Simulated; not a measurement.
## Single-point calculation, with input and output: BN (charge −6)

The run: single-point calculation of BN (Pm, 4 atoms in the cell, total charge −6). Method and program: DFT, LDA, plane waves, PAW, no spin polarisation.

The structure derives from an entry of the Crystallography Open Database. Some settings of this run were made unusual or wrong on purpose.

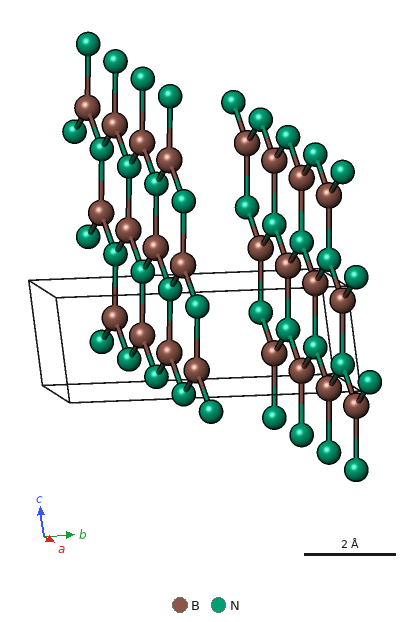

**Figure 1.** The structure (ball-and-stick view of the cell of the calculation, set on other vectors, repeated 4 × 1 × 3, seen slightly off an axis; bonded neighbours outside the cell are drawn too). An atom can appear more than once, as a periodic image. Near neighbours in the periodic cell (some may lie outside the picture): B has 3 N at 1.39 to 1.50 Å; N has 3 B at 1.39 to 1.50 Å.

The input:
```yaml
crystal:
  lattice:
    - [2.5039917043, 0.0, 0.0]
    - [-1.2519958522, 2.1685204268, 0.0]
    - [0.0, 0.0, 6.6612]
  atoms:
    - { symbol: B, position: [0.3483094213, 0.6666666667, 0.25] }
    - { symbol: B, position: [0.6666729444, 0.3333333333, 0.75] }
    - { symbol: "N", position: [0.3333340471, 0.6666666667, 0.75] }
    - { symbol: "N", position: [0.6551032077, 0.3333333333, 0.25] }
basis:
  ecutwfc: 420
kpoints:
  mp_grid: { grid: [12, 12, 4] }
hamiltonian:
  xc: lda
scf:
  occupations: { method: gaussian, width: 0.05 }
  max_iter: 50
output:
  forces: true
  eigenvalues: true
  stress: true
total_charge: -6
```

Run as:
```bash
dft run input.yaml --threads 2 --pin off --max-ram 5120MiB --backend cpu --events-out ev --progress --plain --runs-dir out
```

Output:
```
Engine: dft, x86_64-unknown-linux-gnu
Pseudopotentials: kind: paw
Pseudopotential: B, paw, valence charge 3, recommended cutoff 420 eV (normal), B.paw
Pseudopotential: N, paw, valence charge 5, recommended cutoff 420 eV (normal), N.paw
Functional definition: SPW92
  exchange = slater_x
  correlation = pw_c
Crystal: 4 atoms, lattice volume = 36.170 Å³
Basis set: ecut = 420 eV, 713 PW (Γ)
Bands: 15, of which v1, the nominal top of the filled ones, is band 11 counted from 1 (10 counted from 0)
Symmetry: 2 space group operations
Space group: Pm (ITA 6), of the structure as read, at distance tolerance 3.3e-5 Å
k-points: 222 of 576 (time reversal used)
Non-local potential: B, projectors of the file, l = 0: 2, l = 1: 2, l = 2: 1
Non-local potential: N, projectors of the file, l = 0: 2, l = 1: 2, l = 2: 1
PAW form: soft (Blöchl's): semilocal exchange-correlation on the pseudo side does not see the compensation charge
PAW frozen core: B, regenerated for the run's functional, and the local potential with it (the file was generated under x = pbe(κ = 0.804, μ = 0.2195149727645171), c = pbe(β = 0.06672455060314922))
PAW frozen core: N, regenerated for the run's functional, and the local potential with it (the file was generated under x = pbe(κ = 0.804, μ = 0.2195149727645171), c = pbe(β = 0.06672455060314922))
PAW one-centre angular grid: B, 110 points (default); XC on 64 Gauss nodes
PAW one-centre angular grid: N, 110 points (default); XC on 64 Gauss nodes
Initial density: superposition of atomic densities (neutral atoms scaled as one to the charged cell's electrons: chi_scale 0, normalization atom), corrected by the library's trained network
Initial wavefunctions: pseudopotential atomic-orbital guess
Functional: x = slater, c = lda
SCF iter   1: F=—  HF=-1050.777726 eV  |F-HF|=—  |Δ(HF+E_count)|=         —  Δρ=6.12e-1  dr2=1.94e2  ethr=1.77e-3  ⟨swp⟩=6.1  Hψ=19507  notcnv=0
preconditioner: auto → LDOS  [metal: Δε(μ)=0.035 eV  Ē_g=13.089 eV  σ=0.050 eV  W_gap=0.38  n_scr=4 (ndim 8)  ℏωp=29.0 eV  f_vac=0.023  D(μ)=0.87/eV (n_scr^D=4)  β→1.0]
SCF iter   2: F=—  HF=-1004.886802 eV  |F-HF|=—  |Δ(HF+E_count)|=    4.59e1  Δρ=4.58e-1  dr2=5.61e1  ethr=1.77e-3  ⟨swp⟩=8.9  Hψ=20360  notcnv=0  defer=115
preconditioner: auto → none  [metal: Δε(μ)=0.006 eV  Ē_g=14.710 eV  σ=0.050 eV  W_gap=0.07  n_scr=4 (ndim 8)  ℏωp=26.2 eV  f_vac=0.002  D(μ)=2.53/eV (n_scr^D=36)  β→0.5]
SCF iter   3: F=—  HF=-985.744568 eV  |F-HF|=—  |Δ(HF+E_count)|=    1.91e1  Δρ=3.64e-2  dr2=1.38e0  ethr=1.77e-3  ⟨swp⟩=6.7  Hψ=14622  notcnv=0  defer=73
SCF iter   4: F=—  HF=-985.651514 eV  |F-HF|=—  |Δ(HF+E_count)|=   9.31e-2  Δρ=1.70e-2  dr2=3.33e-1  ethr=1.77e-3  ⟨swp⟩=4.7  Hψ=7400  notcnv=0  defer=65
SCF iter   5: F=—  HF=-985.624762 eV  |F-HF|=—  |Δ(HF+E_count)|=   2.68e-2  Δρ=6.36e-3  dr2=8.25e-3  ethr=1.51e-3  ⟨swp⟩=2.9  Hψ=5306  notcnv=0  defer=50
SCF iter   6: F=—  HF=-985.625363 eV  |F-HF|=—  |Δ(HF+E_count)|=   6.02e-4  Δρ=8.50e-4  dr2=1.03e-4  ethr=3.75e-5  ⟨swp⟩=2.9  Hψ=6088  notcnv=0  defer=52
SCF iter   7: F=—  HF=-985.625358 eV  |F-HF|=—  |Δ(HF+E_count)|=   5.08e-6  Δρ=2.79e-4  dr2=8.82e-6  ethr=4.69e-7  ⟨swp⟩=2.7  Hψ=5978  notcnv=0  defer=39
SCF iter   8: F=—  HF=-985.625358 eV  |F-HF|=—  |Δ(HF+E_count)|=   2.49e-7  Δρ=4.79e-5  dr2=4.93e-7  ethr=4.01e-8  ⟨swp⟩=2.3  Hψ=5787  notcnv=0  defer=37
SCF iter   9: F=-985.625358 eV  HF=-985.625358 eV  |F-HF|=5.07e-9  |Δ(HF+E_count)|=   1.30e-7  Δρ=6.69e-6  dr2=9.41e-9  ethr=4.55e-10  ⟨swp⟩=9.2  Hψ=22788  notcnv=0
SCF 1 converged in 9 iterations: F = -985.625358 eV  dr2 = 9.41e-9
  greatest PAW one-centre occupation: 0.834 electrons in one spin orbital (limit 2), on the N atom at site 3 (counted from 0), in its partial waves of l = 0
```

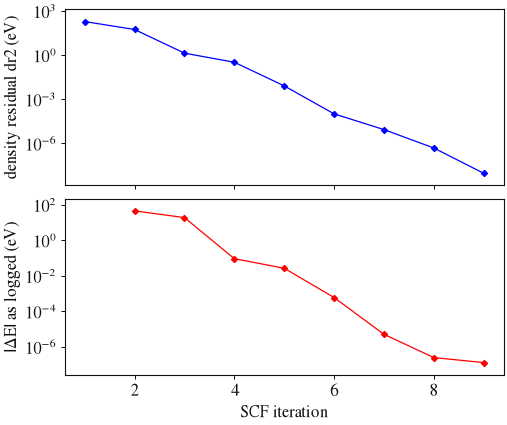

**Figure 2.** Convergence of the self-consistent field: density residual dr2 and size of the energy change against the SCF iteration. The residual falls at every step.

```
SCF converged after 9 iterations
Free energy (F): -985.625358 eV
Harris-Foulkes:  -985.625358 eV  (|F-HF|=5.07e-9)
Internal energy: -985.621985 eV  (E = F + TS)
E sigma→0 (E₀):  -985.623671 eV
Entropy (-TS):   -0.003373 eV (-0.843 meV/atom)
Fermi energy:    13.596731 eV
--- Per-component energies (eV) ---
  E_band       = 8.157109
  E_kinetic    = 500.952431
  E_local      = -712.100478  (includes V_loc(G=0)·N_el)
  E_nonlocal   = 135.633337
  E_hartree    = 227.706714
  E_xc         = -250.316037
  E_vxc        = -315.829584  (∫ρ·V_xc dr)
  E_paw        = -390.226411  (= ΣΔE_a)
  E_vpaw       = -55.912435  (= ΣTr[D̂ρ^β])
  E_aug_tail   = 0.000213  (compensation charges beyond the density's cutoff)
  E_ewald      = -497.523510
  E_core_change = 0.251757  (= ΣΔE_core)
  E_smearing   = -0.003373  (= −TS)
  E_closure    = 0.000000  (closes the sum)
  E_deformation_potential = -81.430505  (in the stress; not in F)
  Σ components = -985.625358   (vs F -985.625358, Δ=0.00e0)
--- Forces (eV/Å), atoms counted from 1 ---
  atom   1  B     -1.82164724     0.17994105     0.00000000
  atom   2  B     -0.04611830     0.02618164     0.00000000
  atom   3  N      0.02687794    -0.02058140     0.00000000
  atom   4  N      1.84089604    -0.18553962     0.00000000
  max |Σ_I F_I| component: 8.45e-6 eV/Å
--- Stress (GPa, compression-positive) ---
       -6.281579      -7.711765       0.000000
       -7.711765     -13.308084       0.000000
        0.000000       0.000000      26.386161
  P = ⅓ Tr σ = 2.2655 GPa (22.655 kbar)
--- Band table (eV; the first three rows and the last of 222) ---
  k-point 0: bands = ["-14.1274", "-13.7386", "-3.3583", "-0.5448", "2.0150", "2.6756", "2.6803", "3.4531", "6.6562", "12.9245", "13.9853", "14.8954", "14.9132", "15.5891", "16.0999"]
  k-point 1: bands = ["-14.0755", "-13.7987", "-3.0390", "-1.1083", "2.0161", "2.6762", "2.6804", "3.4538", "7.5592", "11.7822", "13.9969", "14.8984", "14.9102", "15.8170", "16.2367"]
  k-point 2: bands = ["-13.9667", "-13.9159", "-2.1915", "-2.1684", "2.0165", "2.6762", "2.6799", "3.4536", "9.5919", "9.5973", "14.0019", "14.9007", "14.9073", "15.8897", "16.5576"]
  k-point 221: bands = ["-10.6818", "-10.6142", "-5.4289", "-5.4051", "-0.3229", "0.0354", "2.7207", "2.9369", "7.2140", "7.5157", "12.9571", "13.0288", "15.2673", "15.3146", "18.6328"]
```

What the run reported:

```json
{"quantity": "outcome", "value": "converged"}
{"quantity": "space group (tolerance 0.01 Å)", "value": "Pm (6)"}
{"quantity": "electrons treated", "value": "22"}
{"quantity": "free energy", "value": "−985.6254 eV"}
{"quantity": "Fermi energy", "value": "13.597 eV"}
{"quantity": "gap on the k-point mesh", "value": "none (metallic)"}
{"quantity": "pressure", "value": "2.27 GPa"}
{"quantity": "largest force (length of the vector)", "value": "1.850 eV/Å"}
{"quantity": "hardware", "value": "2 threads of Intel Xeon @ 2.50GHz (Skylake/Cascade Lake), 189 GiB of memory available, shared host"}
{"quantity": "wall time", "value": "17 s (CPU time 32 s)"}
{"quantity": "peak memory", "value": "0.41 GiB"}
```

Diagnosis:

This input holds a deliberate fault: a charge that the system can't hold (`total_charge`). So large a charge makes the cell unphysical, and its energy depends on the uniform background. The program still converged; that alone doesn't make its numbers results for the intended system. The cell is charged and computed with a neutralising background, so its energy and pressure depend on the cell and aren't those of a real crystal.
